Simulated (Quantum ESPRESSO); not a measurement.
# Relaxation of cell and atoms, with input and output: Ni (part 2 of 4)

The same run, continued: Ni (Fm-3m, 1 atom in the cell); Kohn-Sham DFT of a periodic cell, PBEsol, DFT+U, PseudoDojo 0.4 SR PBEsol stringent, spin-polarised (Quantum ESPRESSO 7.5); cutoff 1414.99 eV, 5×5×5 k-mesh, fermi-dirac of 0.05 eV, collinear spins. The structure derives from a Materials Project entry.

Geometry of the input (Å; fractional positions):
```
0.0000  1.7376  1.7376
1.7376  0.0000  1.7376
1.7376  1.7376  0.0000
Ni 0.0000  0.0000  0.0000
```

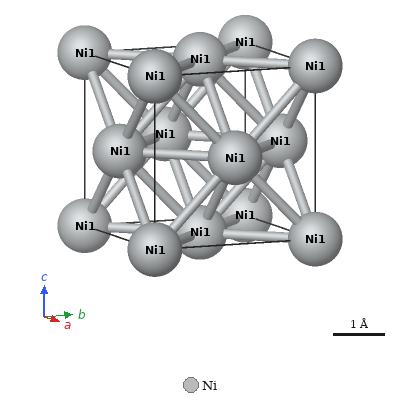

*The structure as given in the input (ball-and-stick view of the cell 4 times as large as that of the calculation, set on its symmetry axes, seen slightly off an axis; atoms are numbered from 1 in the order of the input).*

**What the program printed, continued**
```
     iteration # 14     ecut=   104.00 Ry     beta= 0.30
     Davidson diagonalization with overlap
     ethr =  1.53E-09,  avg # of iterations =  1.0

     total energy              =    -338.04221285 Ry
     estimated scf accuracy    <       0.00000015 Ry

     total magnetization       =     0.94 Bohr mag/cell
     absolute magnetization    =     0.99 Bohr mag/cell

     iteration # 15     ecut=   104.00 Ry     beta= 0.30
     Davidson diagonalization with overlap
     ethr =  8.13E-10,  avg # of iterations =  1.0

     total energy              =    -338.04221291 Ry
     estimated scf accuracy    <       0.00000007 Ry

     total magnetization       =     0.94 Bohr mag/cell
     absolute magnetization    =     0.99 Bohr mag/cell

     iteration # 16     ecut=   104.00 Ry     beta= 0.30
     Davidson diagonalization with overlap
     ethr =  3.66E-10,  avg # of iterations =  1.5

     total energy              =    -338.04221297 Ry
     estimated scf accuracy    <       0.00000004 Ry

     total magnetization       =     0.94 Bohr mag/cell
     absolute magnetization    =     0.99 Bohr mag/cell

     iteration # 17     ecut=   104.00 Ry     beta= 0.30
     Davidson diagonalization with overlap
     ethr =  2.16E-10,  avg # of iterations =  1.5

     total energy              =    -338.04221299 Ry
     estimated scf accuracy    <       0.00000002 Ry

     total magnetization       =     0.94 Bohr mag/cell
     absolute magnetization    =     0.99 Bohr mag/cell

     iteration # 18     ecut=   104.00 Ry     beta= 0.30
     Davidson diagonalization with overlap
     ethr =  1.09E-10,  avg # of iterations =  2.0

     total energy              =    -338.04221311 Ry
     estimated scf accuracy    <       0.00000001 Ry

     total magnetization       =     0.94 Bohr mag/cell
     absolute magnetization    =     0.99 Bohr mag/cell

     iteration # 19     ecut=   104.00 Ry     beta= 0.30
     Davidson diagonalization with overlap
     ethr =  6.30E-11,  avg # of iterations =  1.0

     total energy              =    -338.04221306 Ry
     estimated scf accuracy    <          8.3E-09 Ry

     total magnetization       =     0.94 Bohr mag/cell
     absolute magnetization    =     0.99 Bohr mag/cell

     iteration # 20     ecut=   104.00 Ry     beta= 0.30
     Davidson diagonalization with overlap
     ethr =  4.59E-11,  avg # of iterations =  2.0

     total energy              =    -338.04221314 Ry
     estimated scf accuracy    <          3.0E-09 Ry

     total magnetization       =     0.94 Bohr mag/cell
     absolute magnetization    =     0.99 Bohr mag/cell

     iteration # 21     ecut=   104.00 Ry     beta= 0.30
     Davidson diagonalization with overlap
     ethr =  1.68E-11,  avg # of iterations =  1.0

     total energy              =    -338.04221314 Ry
     estimated scf accuracy    <          1.7E-09 Ry

     total magnetization       =     0.94 Bohr mag/cell
     absolute magnetization    =     0.99 Bohr mag/cell

     iteration # 22     ecut=   104.00 Ry     beta= 0.30
     Davidson diagonalization with overlap
     ethr =  9.71E-12,  avg # of iterations =  1.5

     total energy              =    -338.04221314 Ry
     estimated scf accuracy    <          6.0E-10 Ry

     total magnetization       =     0.94 Bohr mag/cell
     absolute magnetization    =     0.99 Bohr mag/cell

     iteration # 23     ecut=   104.00 Ry     beta= 0.30
     Davidson diagonalization with overlap
     ethr =  3.33E-12,  avg # of iterations =  1.5

     Magnetic moment per site  (integrated on atomic sphere of radius R)
     atom   1 (R=0.413)  charge= 16.6821  magn=  0.9651

     End of self-consistent calculation

     =================== HUBBARD OCCUPATIONS ===================
     ------------------------ ATOM    1 ------------------------
     Tr[ns(  1)] (up, down, total) =   4.89928  4.06665  8.96593
     Atomic magnetic moment for atom   1 =   0.83263
     SPIN  1
     eigenvalues:
       0.979  0.979  0.979  0.982  0.982
     eigenvectors (columns):
       0.000  0.000  0.000 -0.568  0.823
       0.188 -0.694  0.695  0.000  0.000
       0.959 -0.022 -0.281  0.000  0.000
      -0.000  0.000 -0.000  0.823  0.568
       0.211  0.720  0.661  0.000 -0.000
     occupation matrix ns (before diag.):
       0.982  0.000 -0.000  0.000 -0.000
       0.000  0.979 -0.000  0.000  0.000
      -0.000 -0.000  0.979  0.000 -0.000
       0.000  0.000  0.000  0.982 -0.000
      -0.000  0.000 -0.000 -0.000  0.979
     SPIN  2
     eigenvalues:
       0.749  0.749  0.749  0.909  0.909
     eigenvectors (columns):
      -0.000 -0.000 -0.000 -0.857 -0.516
       0.698 -0.690  0.193  0.000 -0.000
      -0.331 -0.071  0.941  0.000 -0.000
       0.000 -0.000  0.000 -0.516  0.857
       0.635  0.721  0.278 -0.000 -0.000
     occupation matrix ns (before diag.):
       0.909 -0.000  0.000 -0.000  0.000
      -0.000  0.749  0.000 -0.000 -0.000
       0.000  0.000  0.749 -0.000  0.000
      -0.000 -0.000 -0.000  0.909  0.000
       0.000 -0.000  0.000  0.000  0.749

     Number of occupied Hubbard levels =    8.9659

     Number of k-points >= 100: set verbosity='high' to print the bands.

     the Fermi energy is    18.9615 ev

!    total energy              =    -338.04221314 Ry
     estimated scf accuracy    <          1.7E-10 Ry
     smearing contrib. (-TS)   =      -0.00130619 Ry
     internal energy E=F+TS    =    -338.04090695 Ry

     The total energy is F=E-TS. E is the sum of the following terms:
     one-electron contribution =    -162.28055888 Ry
     hartree contribution      =      93.76058238 Ry
     xc contribution           =     -43.37818686 Ry
     ewald contribution        =    -226.20353111 Ry
     Hubbard energy            =       0.06078752 Ry

     total magnetization       =     0.94 Bohr mag/cell
     absolute magnetization    =     0.99 Bohr mag/cell

     convergence has been achieved in  23 iterations

     Forces acting on atoms (cartesian axes, Ry/au):

     atom    1 type  1   force =     0.00000000    0.00000000    0.00000000

     Total force =     0.000000     Total SCF correction =     0.000000

     Computing stress (Cartesian axis) and pressure

          total   stress  (Ry/bohr**3)                   (kbar)     P=       12.17
   0.00008288   0.00000006  -0.00000001           12.19        0.01       -0.00
   0.00000006   0.00008254   0.00000017            0.01       12.14        0.03
  -0.00000001   0.00000017   0.00008276           -0.00        0.03       12.17

     BFGS Geometry Optimization
     Energy error            =      3.6E-05 Ry
     Gradient error          =      0.0E+00 Ry/Bohr
     Cell gradient error     =      1.2E+01 kbar

     number of scf cycles    =   1
     number of bfgs steps    =   0

     enthalpy           new  =    -338.0422131443 Ry

     new trust radius        =       0.0034871230 bohr
     new conv_thr            =       0.0000000002 Ry

     new unit-cell volume =     71.24388 a.u.^3 (    10.55725 Ang^3 )
     density =      9.23182 g/cm^3

CELL_PARAMETERS (angstrom)
   0.000001996   1.741166090   1.741175362
   1.741172695   0.000010150   1.741167208
   1.741175994   1.741161235   0.000006851

ATOMIC_POSITIONS (crystal)
Ni               0.0000000000        0.0000000000        0.0000000000

     NEW-OLD atomic charge density approx. for the potential
     New effective cutoffs (rho, wfc):  412.06  103.56
     Generating pointlists ...

     Atomic wfc used for Hubbard projectors are NOT orthogonalized

     Self-consistent Calculation

     iteration #  1     ecut=   104.00 Ry     beta= 0.30
     Davidson diagonalization with overlap
     ethr =  1.00E-06,  avg # of iterations =  3.0

     =================== HUBBARD OCCUPATIONS ===================
     ------------------------ ATOM    1 ------------------------
     Tr[ns(  1)] (up, down, total) =   4.89978  4.06642  8.96619
     Atomic magnetic moment for atom   1 =   0.83336
     SPIN  1
     eigenvalues:
       0.979  0.979  0.979  0.982  0.982
     eigenvectors (columns):
       0.000  0.000  0.000 -0.639  0.769
       0.212 -0.693  0.689  0.000  0.000
       0.951 -0.015 -0.307  0.000  0.000
      -0.000  0.000 -0.000  0.769  0.639
       0.224  0.721  0.656  0.000 -0.000
     occupation matrix ns (before diag.):
       0.982  0.000 -0.000  0.000 -0.000
       0.000  0.979 -0.000  0.000  0.000
      -0.000 -0.000  0.979  0.000 -0.000
       0.000  0.000  0.000  0.982 -0.000
      -0.000  0.000 -0.000 -0.000  0.979
     SPIN  2
     eigenvalues:
       0.749  0.749  0.749  0.910  0.910
     eigenvectors (columns):
      -0.000 -0.000  0.000 -0.867 -0.498
       0.656 -0.718 -0.233  0.000 -0.000
      -0.392 -0.061 -0.918  0.000 -0.000
       0.000 -0.000 -0.000 -0.498  0.867
       0.645  0.693 -0.322 -0.000 -0.000
     occupation matrix ns (before diag.):
       0.910 -0.000  0.000 -0.000  0.000
      -0.000  0.749  0.000 -0.000 -0.000
       0.000  0.000  0.749 -0.000  0.000
      -0.000 -0.000 -0.000  0.910  0.000
       0.000 -0.000  0.000  0.000  0.749

     Number of occupied Hubbard levels =    8.9662

     Threshold (ethr) on eigenvalues was too large:
     Diagonalizing with lowered threshold

     Davidson diagonalization with overlap
     ethr =  3.90E-08,  avg # of iterations =  1.0

     total energy              =    -338.04222720 Ry
     estimated scf accuracy    <       0.00000712 Ry

     total magnetization       =     0.94 Bohr mag/cell
     absolute magnetization    =     0.99 Bohr mag/cell

     iteration #  2     ecut=   104.00 Ry     beta= 0.30
     Davidson diagonalization with overlap
     ethr =  3.96E-08,  avg # of iterations =  1.0

     total energy              =    -338.04222850 Ry
     estimated scf accuracy    <       0.00000028 Ry

     total magnetization       =     0.94 Bohr mag/cell
     absolute magnetization    =     0.99 Bohr mag/cell

     iteration #  3     ecut=   104.00 Ry     beta= 0.30
     Davidson diagonalization with overlap
     ethr =  1.55E-09,  avg # of iterations =  1.4

     total energy              =    -338.04222854 Ry
     estimated scf accuracy    <       0.00000015 Ry

     total magnetization       =     0.94 Bohr mag/cell
     absolute magnetization    =     0.99 Bohr mag/cell

     iteration #  4     ecut=   104.00 Ry     beta= 0.30
     Davidson diagonalization with overlap
     ethr =  8.47E-10,  avg # of iterations =  1.5

     total energy              =    -338.04222856 Ry
     estimated scf accuracy    <          6.7E-09 Ry

     total magnetization       =     0.94 Bohr mag/cell
     absolute magnetization    =     0.99 Bohr mag/cell

     iteration #  5     ecut=   104.00 Ry     beta= 0.30
     Davidson diagonalization with overlap
     ethr =  3.73E-11,  avg # of iterations =  1.3

     total energy              =    -338.04222856 Ry
     estimated scf accuracy    <          6.2E-09 Ry

     total magnetization       =     0.94 Bohr mag/cell
     absolute magnetization    =     0.99 Bohr mag/cell

     iteration #  6     ecut=   104.00 Ry     beta= 0.30
     Davidson diagonalization with overlap
     ethr =  3.42E-11,  avg # of iterations =  1.0

     total energy              =    -338.04222856 Ry
     estimated scf accuracy    <          1.1E-09 Ry

     total magnetization       =     0.94 Bohr mag/cell
     absolute magnetization    =     0.99 Bohr mag/cell

     iteration #  7     ecut=   104.00 Ry     beta= 0.30
     Davidson diagonalization with overlap
     ethr =  6.09E-12,  avg # of iterations =  2.0

     total energy              =    -338.04222856 Ry
     estimated scf accuracy    <          6.4E-10 Ry

     total magnetization       =     0.94 Bohr mag/cell
     absolute magnetization    =     0.99 Bohr mag/cell

     iteration #  8     ecut=   104.00 Ry     beta= 0.30
     Davidson diagonalization with overlap
     ethr =  3.57E-12,  avg # of iterations =  1.5

     Magnetic moment per site  (integrated on atomic sphere of radius R)
     atom   1 (R=0.413)  charge= 16.6748  magn=  0.9656

     End of self-consistent calculation

     =================== HUBBARD OCCUPATIONS ===================
     ------------------------ ATOM    1 ------------------------
     Tr[ns(  1)] (up, down, total) =   4.89943  4.06549  8.96493
     Atomic magnetic moment for atom   1 =   0.83394
     SPIN  1
     eigenvalues:
       0.979  0.979  0.979  0.982  0.982
     eigenvectors (columns):
       0.000  0.000 -0.000 -0.718 -0.696
      -0.800  0.154 -0.580  0.000 -0.000
      -0.197  0.846  0.496 -0.000  0.000
       0.000  0.000  0.000  0.696 -0.718
       0.566  0.511 -0.646  0.000  0.000
     occupation matrix ns (before diag.):
       0.982  0.000  0.000  0.000 -0.000
       0.000  0.979 -0.000  0.000  0.000
       0.000 -0.000  0.979 -0.000 -0.000
       0.000  0.000 -0.000  0.982 -0.000
      -0.000  0.000 -0.000 -0.000  0.979
     SPIN  2
     eigenvalues:
       0.749  0.749  0.749  0.910  0.910
     eigenvectors (columns):
       0.000 -0.000 -0.000 -0.937  0.349
      -0.510 -0.779 -0.365  0.000 -0.000
       0.592 -0.010 -0.806  0.000  0.000
      -0.000 -0.000 -0.000  0.349  0.937
      -0.624  0.627 -0.466 -0.000  0.000
     occupation matrix ns (before diag.):
       0.910 -0.000 -0.000  0.000  0.000
      -0.000  0.749  0.000 -0.000 -0.000
      -0.000  0.000  0.749  0.000  0.000
       0.000 -0.000  0.000  0.910  0.000
       0.000 -0.000  0.000  0.000  0.749

     Number of occupied Hubbard levels =    8.9649

     Number of k-points >= 100: set verbosity='high' to print the bands.

     the Fermi energy is    18.8141 ev

!    total energy              =    -338.04222856 Ry
     estimated scf accuracy    <          3.0E-11 Ry
     smearing contrib. (-TS)   =      -0.00130903 Ry
     internal energy E=F+TS    =    -338.04091953 Ry

     The total energy is F=E-TS. E is the sum of the following terms:
     one-electron contribution =    -163.04089111 Ry
     hartree contribution      =      94.04952875 Ry
     xc contribution           =     -43.37370321 Ry
     ewald contribution        =    -225.73666041 Ry
     Hubbard energy            =       0.06080646 Ry

     total magnetization       =     0.94 Bohr mag/cell
     absolute magnetization    =     0.99 Bohr mag/cell

     convergence has been achieved in   8 iterations

     Forces acting on atoms (cartesian axes, Ry/au):

     atom    1 type  1   force =     0.00000000    0.00000000    0.00000000

     Total force =     0.000000     Total SCF correction =     0.000000

     Computing stress (Cartesian axis) and pressure

          total   stress  (Ry/bohr**3)                   (kbar)     P=       -1.81
  -0.00001236  -0.00000005   0.00000003           -1.82       -0.01        0.00
  -0.00000005  -0.00001220  -0.00000009           -0.01       -1.80       -0.01
   0.00000003  -0.00000009  -0.00001227            0.00       -0.01       -1.81

     Energy error            =      1.5E-05 Ry
     Gradient error          =      0.0E+00 Ry/Bohr
     Cell gradient error     =      1.8E+00 kbar

     number of scf cycles    =   2
     number of bfgs steps    =   1

     enthalpy           old  =    -338.0422131443 Ry
     enthalpy           new  =    -338.0422285638 Ry

     CASE: enthalpy          _new < enthalpy          _old

     new trust radius        =       0.0004549890 bohr
     new conv_thr            =            2.0E-12 Ry

     new unit-cell volume =     71.18668 a.u.^3 (    10.54878 Ang^3 )
     density =      9.23924 g/cm^3

CELL_PARAMETERS (angstrom)
   0.000001270   1.740699465   1.740706004
   1.740704424   0.000005003   1.740702271
   1.740704972   1.740696280   0.000004455

ATOMIC_POSITIONS (crystal)
Ni               0.0000000000        0.0000000000        0.0000000000

     NEW-OLD atomic charge density approx. for the potential
     New effective cutoffs (rho, wfc):  412.28  103.62
     Generating pointlists ...

     Atomic wfc used for Hubbard projectors are NOT orthogonalized

     Self-consistent Calculation

     iteration #  1     ecut=   104.00 Ry     beta= 0.30
     Davidson diagonalization with overlap
     ethr =  1.00E-06,  avg # of iterations =  2.0

     =================== HUBBARD OCCUPATIONS ===================
     ------------------------ ATOM    1 ------------------------
     Tr[ns(  1)] (up, down, total) =   4.89937  4.06552  8.96489
     Atomic magnetic moment for atom   1 =   0.83385
     SPIN  1
     eigenvalues:
       0.979  0.979  0.979  0.982  0.982
     eigenvectors (columns):
      -0.000 -0.000 -0.000  0.756 -0.654
       0.807  0.169 -0.566 -0.000 -0.000
       0.186  0.837  0.515  0.000  0.000
      -0.000  0.000  0.000 -0.654 -0.756
      -0.561  0.521 -0.644 -0.000  0.000
     occupation matrix ns (before diag.):
       0.982  0.000  0.000  0.000 -0.000
       0.000  0.979 -0.000  0.000  0.000
       0.000 -0.000  0.979 -0.000 -0.000
       0.000  0.000 -0.000  0.982  0.000
      -0.000  0.000 -0.000  0.000  0.979
     SPIN  2
     eigenvalues:
       0.749  0.749  0.749  0.910  0.910
     eigenvectors (columns):
       0.000 -0.000  0.000 -0.919  0.394
      -0.463 -0.796 -0.391  0.000 -0.000
       0.630  0.014 -0.776  0.000  0.000
      -0.000 -0.000 -0.000  0.394  0.919
      -0.623  0.606 -0.495 -0.000  0.000
     occupation matrix ns (before diag.):
       0.910 -0.000 -0.000  0.000  0.000
      -0.000  0.749  0.000 -0.000 -0.000
      -0.000  0.000  0.749  0.000  0.000
       0.000 -0.000  0.000  0.910  0.000
       0.000 -0.000  0.000  0.000  0.749

     Number of occupied Hubbard levels =    8.9649

     Threshold (ethr) on eigenvalues was too large:
     Diagonalizing with lowered threshold

     Davidson diagonalization with overlap
     ethr =  3.93E-10,  avg # of iterations =  3.0

     total energy              =    -338.04222890 Ry
     estimated scf accuracy    <       0.00000012 Ry

     total magnetization       =     0.94 Bohr mag/cell
     absolute magnetization    =     0.99 Bohr mag/cell

     iteration #  2     ecut=   104.00 Ry     beta= 0.30
     Davidson diagonalization with overlap
     ethr =  6.89E-10,  avg # of iterations =  1.0

     total energy              =    -338.04222892 Ry
     estimated scf accuracy    <          4.7E-09 Ry

     total magnetization       =     0.94 Bohr mag/cell
     absolute magnetization    =     0.99 Bohr mag/cell

     iteration #  3     ecut=   104.00 Ry     beta= 0.30
     Davidson diagonalization with overlap
     ethr =  2.60E-11,  avg # of iterations =  1.5

     total energy              =    -338.04222892 Ry
     estimated scf accuracy    <          2.6E-09 Ry

     total magnetization       =     0.94 Bohr mag/cell
     absolute magnetization    =     0.99 Bohr mag/cell

     iteration #  4     ecut=   104.00 Ry     beta= 0.30
     Davidson diagonalization with overlap
     ethr =  1.42E-11,  avg # of iterations =  1.5

     total energy              =    -338.04222892 Ry
     estimated scf accuracy    <          1.2E-10 Ry

     total magnetization       =     0.94 Bohr mag/cell
     absolute magnetization    =     0.99 Bohr mag/cell

     iteration #  5     ecut=   104.00 Ry     beta= 0.30
     Davidson diagonalization with overlap
     ethr =  6.53E-13,  avg # of iterations =  1.2
```

Run time: the PBEsol+U cell relaxation behind this took 2.7 min (wall time) on one thread of Arm Neoverse V1. Command: `OMP_NUM_THREADS=1 pw.x -in pw.in > pw.out`. The host was shared with other jobs.
